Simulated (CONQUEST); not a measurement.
# SrMoO$_{3}$: converge calculation

System: SrMoO$_{3}$ (P1, 5 atoms in the cell).
Method: Kohn-Sham DFT of a periodic cell, PBEsol, PseudoDojo NC PBEsol, no spin polarisation (CONQUEST 1.3).

The structure derives from a Materials Project entry. It belongs to a series of runs on one base structure; here: basis = SZP.

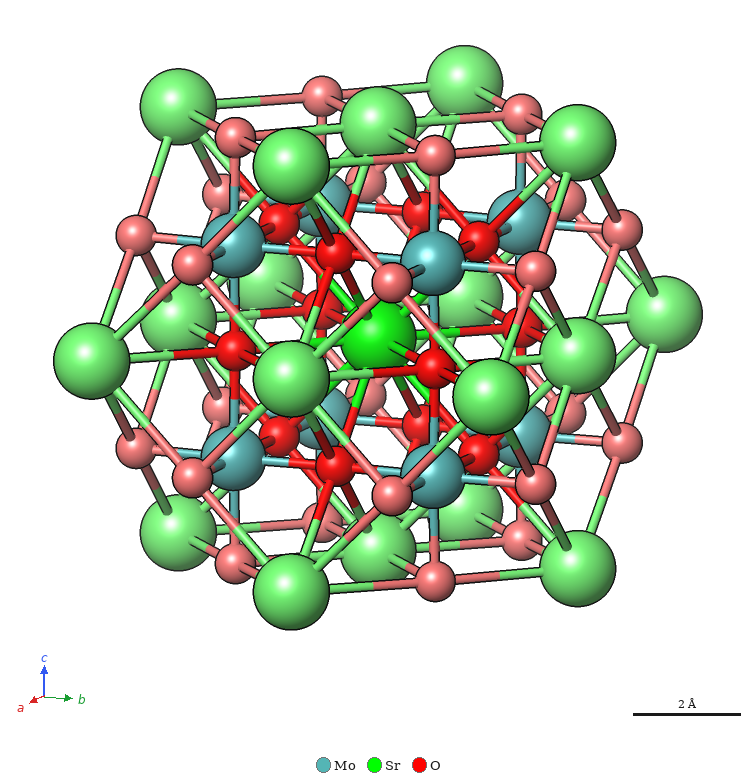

Figure 1. The structure (ball-and-stick view of the cell of the calculation, seen slightly off an axis; neighbours outside the cell are drawn fainter).

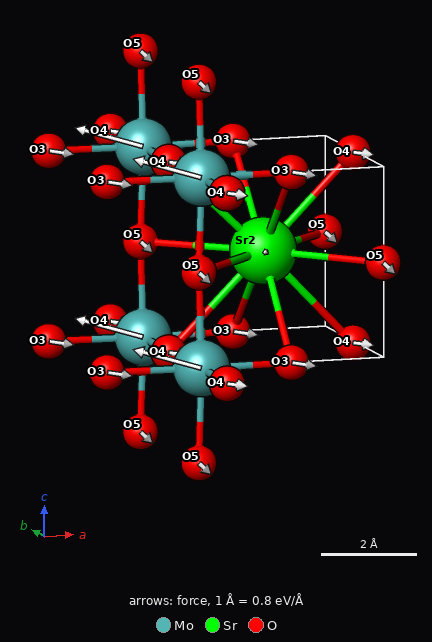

Figure 2. Forces on the atoms as white arrows (ball-and-stick view of the cell of the calculation, seen slightly off an axis; bonded neighbours outside the cell are drawn too; atoms are numbered from 1 in the order of the input). The largest act on Mo1 (1.22 eV/Å); O3 (0.45 eV/Å); O4 (0.40 eV/Å). The geometry is not a stationary point of this energy.

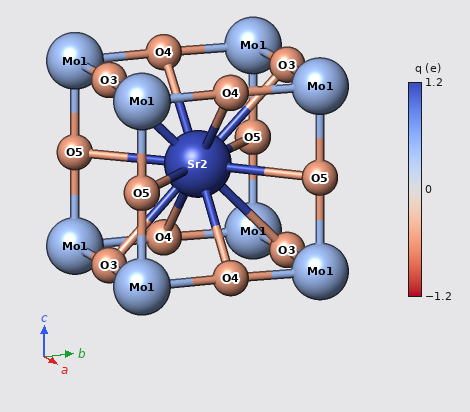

Figure 3. Mulliken charges, as the colour of each atom (ball-and-stick view of the cell of the calculation, seen slightly off an axis; atoms are numbered from 1 in the order of the input). By element: Mo +0.42, Sr +1.19 and O −0.54 e.

These pictures come from the run below.

Input:
```
IO.Title SrMoO3
IO.Coordinates coords.dat
IO.FractionalAtomicCoords T
IO.Iprint 2
IO.Iprint_init 1
General.NumberOfSpecies 3
General.PseudopotentialType hamann
AtomMove.TypeOfRun static
AtomMove.FullStress T
Grid.GridCutoff 150
DM.SolutionMethod diagon
Diag.MPMesh T
Diag.GammaCentred T
Diag.MPMeshX 5
Diag.MPMeshY 5
Diag.MPMeshZ 5
Diag.kT 0.00183747
minE.SCTolerance 1e-6
SC.MaxIters 100
IO.AtomChargeOutput T
%block ChemicalSpeciesLabel
1 95.940 Mo
2 87.620 Sr
3 16.000 O
%endblock
```

Command:
```bash
OMP_NUM_THREADS=1 Conquest
```

What the program printed:
```
Simulation cell dimensions:     7.7112 a0 x     7.7112 a0 x     7.7112 a0

      Atomic coordinates (a0)
         Atom         X         Y         Z  Species
            1    0.0781    7.6695    7.6647        1
            2    3.8856    3.8486    3.8849        2
            3    3.8534    0.0196    7.6898        3
            4    7.6476    3.8541    7.6702        3
            5    7.6834    7.7027    3.8304        3

WARNING: matrix size is a prime number      53

WARNING: prime: set block_size_c = block_size_r = 1

         Monkhorst-Pack mesh:   5 x   5 x   5 gamma-centred
        This calculation includes non-local pseudopotentials,
         with a maximum core radius of     10.09830799

    Job title: SrMoO3
    Job to be run: static calculation

    Ground state search:
      Support functions represented with PAO basis
      1:1 PAO to SF mapping
      Non-spin-polarised electrons
      Solving for the K matrix using diagonalisation
      Using Fermi-Dirac smearing

    Integration grid size:     48 x   48 x   48

    Integration grid spacing:  0.161 a0 x 0.161 a0 x 0.161 a0

    Number of species:  3
    --------------------------------------------------------
    |   #  mass (au)  Charge (e)  SF Rad (a0)  NSF  Label  |
    --------------------------------------------------------
    |   1     95.940      14.000        8.193   13  Mo     |
    |   2     87.620      10.000       10.282   13  Sr     |
    |   3     16.000       6.000        5.141    9  O      |
    --------------------------------------------------------
          SCF tolerance:                 0.00000100
          SCF iterations:               100

    LibXC version:  6. 2. 2
    Using the GGA functional Perdew, Burke & Ernzerhof SOL
    Using the GGA functional Perdew, Burke & Ernzerhof SOL

           radial cut-off to be used is taken to be max PAO cut-off radius for this species:    7.918023

           greatest ang. mom. for making density from PAOs:  2

           radial cut-off to be used is taken to be max PAO cut-off radius for this species:   10.098308

           greatest ang. mom. for making density from PAOs:  2

           radial cut-off to be used is taken to be max PAO cut-off radius for this species:    4.856058

           greatest ang. mom. for making density from PAOs:  2
    Minimum blocs/proc is     1728. Maximum blocs/proc is     1728
    set_atom_dens: In set_atomic_density, electrons :      42.000000000000
 matrix_size & matrix_size_padH =           53          53

    Screened ion int: energy:    -118.448748590595 Ha

    new_SC_potl: Starting.  Tolerance:  0.10000E-05

    PulayMixSC: Starting Pulay mixing, A_up =  0.500 A_dn =  0.500
    PulayMixSC: Spin non-polarised calculation.
          Harris-Foulkes Energy            :      -154.283500689873023 Ha
          GroundState Energy (E-(1/2)TS)   :      -154.283813743161232 Ha
          Free Energy (E-TS)               :      -154.284126796449470 Ha
          DFT Total Energy                 :      -153.522266948571541 Ha
          Total number of electrons        :        41.999999999999645
    PulayMixSC: Pulay iteration     1 residual:              0.90744E-02
          Harris-Foulkes Energy            :      -154.169614615629229 Ha
          GroundState Energy (E-(1/2)TS)   :      -154.169997975867119 Ha
          Free Energy (E-TS)               :      -154.170381336105009 Ha
          DFT Total Energy                 :      -153.549524385212237 Ha
          Total number of electrons        :        41.999985215722781
    PulayMixSC: Pulay iteration     2 residual:              0.85244E-02
          Harris-Foulkes Energy            :      -154.042366949352811 Ha
          GroundState Energy (E-(1/2)TS)   :      -154.042692793716014 Ha
          Free Energy (E-TS)               :      -154.043018638079218 Ha
          DFT Total Energy                 :      -154.027184659159559 Ha
          Total number of electrons        :        41.999982218471544
    PulayMixSC: Pulay iteration     3 residual:              0.13160E-02
          Harris-Foulkes Energy            :      -154.041013849693286 Ha
          GroundState Energy (E-(1/2)TS)   :      -154.041352706388693 Ha
          Free Energy (E-TS)               :      -154.041691563084100 Ha
          DFT Total Energy                 :      -154.028099019573233 Ha
          Total number of electrons        :        41.999969839523921
    PulayMixSC: Pulay iteration     4 residual:              0.11817E-02
          Harris-Foulkes Energy            :      -154.038079678406433 Ha
          GroundState Energy (E-(1/2)TS)   :      -154.038416586643820 Ha
          Free Energy (E-TS)               :      -154.038753494881206 Ha
          DFT Total Energy                 :      -154.037297448127390 Ha
          Total number of electrons        :        41.999969032452164
    PulayMixSC: Pulay iteration     5 residual:              0.26328E-03
          Harris-Foulkes Energy            :      -154.037918263229528 Ha
          GroundState Energy (E-(1/2)TS)   :      -154.038254083184569 Ha
          Free Energy (E-TS)               :      -154.038589903139609 Ha
          DFT Total Energy                 :      -154.037771737111228 Ha
          Total number of electrons        :        41.999969386106130
    PulayMixSC: Pulay iteration     6 residual:              0.11454E-03
          Harris-Foulkes Energy            :      -154.037880890718071 Ha
          GroundState Energy (E-(1/2)TS)   :      -154.038216292302764 Ha
          Free Energy (E-TS)               :      -154.038551693887484 Ha
          DFT Total Energy                 :      -154.037879648930016 Ha
          Total number of electrons        :        41.999969947442658
    PulayMixSC: Pulay iteration     7 residual:              0.11911E-04
          Harris-Foulkes Energy            :      -154.037880634882725 Ha
          GroundState Energy (E-(1/2)TS)   :      -154.038216089761136 Ha
          Free Energy (E-TS)               :      -154.038551544639517 Ha
          DFT Total Energy                 :      -154.037880631094055 Ha
          Total number of electrons        :        41.999968869549527
    PulayMixSC: Pulay iteration     8 residual:              0.73296E-06
    PulayMixSC: Reached SCF tolerance of  0.73296E-06 after      8 iterations
      | Number of electrons      =        41.999969
      |* band energy as 2Tr[K.H] =       -35.504193585162277 Ha
      |  screened ion-ion energy =      -118.448748590594946 Ha
      |  Ha correction           =         0.090404318657182 Ha
      |  XC correction           =        -0.175327285557754 Ha
      | GS Energy as E-(1/2)TS   =      -154.038216089761136 Ha
      | Free Energy as E-TS      =      -154.038551544639517 Ha
      |* Harris-Foulkes energy   =      -154.037880634882725 Ha
      |* DFT total energy        =      -154.037880631094055 Ha
      |  estimated accuracy      =        -0.000000003788671 Ha

    force: Forces on atoms (Ha/a0)
    force:  Atom   X              Y              Z
    force:     1  -0.0208885507   0.0096143883   0.0058686061
    force:     2   0.0018183000  -0.0009236596  -0.0012397880
    force:     3   0.0084557123  -0.0021446091  -0.0014265359
    force:     4   0.0060087200  -0.0048078409  -0.0004727204
    force:     5   0.0042057523  -0.0013057814  -0.0041141960

    force: Maximum force :        0.02088855(Ha/a0) on atom         1 in x direction
    force: Force Residual:        0.01218854 Ha/a0
    force: Total stress:         11.20333199    -0.06657285    -0.11519539 GPa
                            -0.06657285    11.40541272     0.01216449
                            -0.11519539     0.01216449    11.39783687
    force: Average pressure:    -11.33552719 GPa

    force: Finished force
    get_E_and_F: Change in energy during last step of electronic optimisation:  0.25584E-06

    BIBLIOGRAPHY: Please consider citing the following references in the conquest.bib file

    CONQUEST:         Bowler2002pt, Miyazaki2004, Nakata2020
    Basis:            Bowler2019
    DM:               Bowler:2006xr
    Pseudopotentials: Hamann2013, Bowler2019
    XC references from LibXC:

    Warnings written to file Conquest_warnings; please check
```

File coords.dat:
```
    7.7111767399     0.0000000000     0.0000000000
    0.0000000000     7.7111767399     0.0000000000
    0.0000000000     0.0000000000     7.7111767399
5
  0.0101250000   0.9945970000   0.9939720000 1 T T T
  0.5038950000   0.4990970000   0.5037990000 2 T T T
  0.4997180000   0.0025430000   0.9972320000 3 T T T
  0.9917560000   0.4998090000   0.9946810000 3 T T T
  0.9963980000   0.9989050000   0.4967320000 3 T T T
```

Results in brief:

```tsv
quantity	value
outcome	converged
space group (tolerance 0.01 Å)	P1 (1)
electrons treated	42
free energy	−4191.6025 eV
Fermi energy of the self-consistent step	−5.608 eV
gap on the k-point mesh	none (metallic)
pressure	−11.34 GPa
largest force (length of the vector)	1.220 eV/Å
hardware	1 thread of AMD EPYC (Zen 3), 24 GiB of memory available, shared host
wall time	78 s
peak memory	0.98 GiB
```

Further notes kept with the run: readDiagInfo: matrix size is a prime number 53; readDiagInfo: prime: set block_size_c = block_size_r = 1. Points of doubt noted for this run: small atomic basis. The cell is under a tension of 11.3 GPa at this level, so it is not at its volume of zero pressure.
